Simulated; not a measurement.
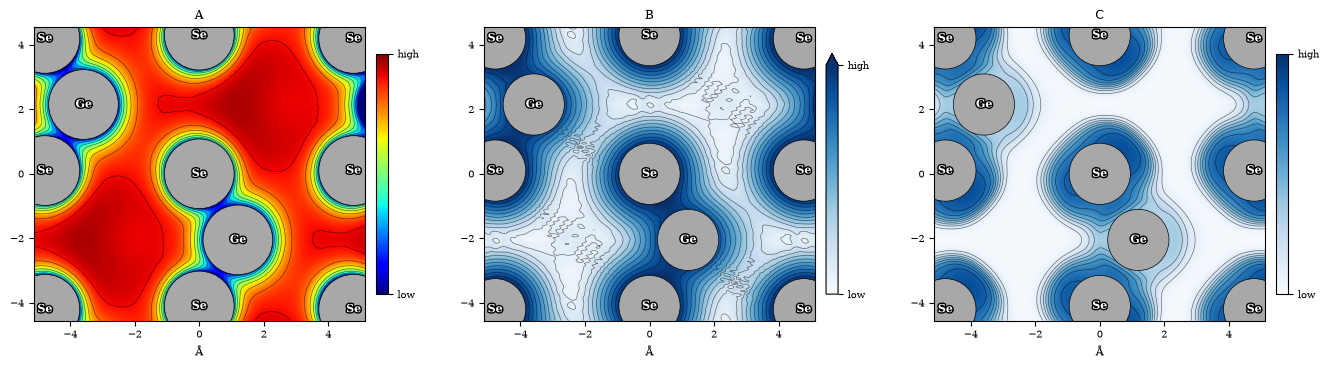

GeSe2: 3 fields on the (11̄0) plane of the conventional cell, with unlabelled colour scales. Grey discs cover the atomic cores.

Space group I-42d; a cell that goes back to a database of computed crystals (as listed there, or changed since), not necessarily the ambient phase.

Theory: Kohn-Sham DFT of a periodic cell, PBEsol, built-in PAW.

```xyz
12
Lattice="5.9366 0.0000 0.0000 0.0000 5.9366 0.0000 0.0000 0.0000 9.5713" Properties=species:S:1:pos:R:3 pbc="T T T"
Se    1.4842    1.4127    8.3749
Se    4.4525    4.3810    3.5892
Se    1.4127    4.4525    1.1964
Se    4.3810    1.4842    5.9821
Se    4.5239    1.4842    1.1964
Se    1.5556    4.4525    5.9821
Se    1.4842    1.5556    3.5892
Se    4.4525    4.5239    8.3749
Ge    0.0000    0.0000    0.0000
Ge    2.9683    2.9683    4.7857
Ge    0.0000    2.9683    2.3928
Ge    2.9683    0.0000    7.1785
```

Q: Which field does each panel show? The fields are: electron localisation function, electrostatic potential energy of an electron and valence pseudo-density.

A: Panel A: electrostatic potential energy of an electron (low next to the atoms, rising into the space between them). Panel B: valence pseudo-density. Panel C: electron localisation function. From the grid: Ge–Se (2.37 Å): the density is about 0.61 e/Å³ at the midpoint; the ELF is about 0.75 at the midpoint.

A run of the PBEsol band structure behind this (6 atoms in its input) took 60 s of wall time on one thread of Intel Xeon at 2.3 GHz, with a peak memory of 1 GiB. Command: `dft run input.yaml --threads 1 --pin off --max-ram 3584MiB --backend cpu --events-out ev --progress --plain --runs-dir out`. The host was shared with other jobs. The program was a development build.
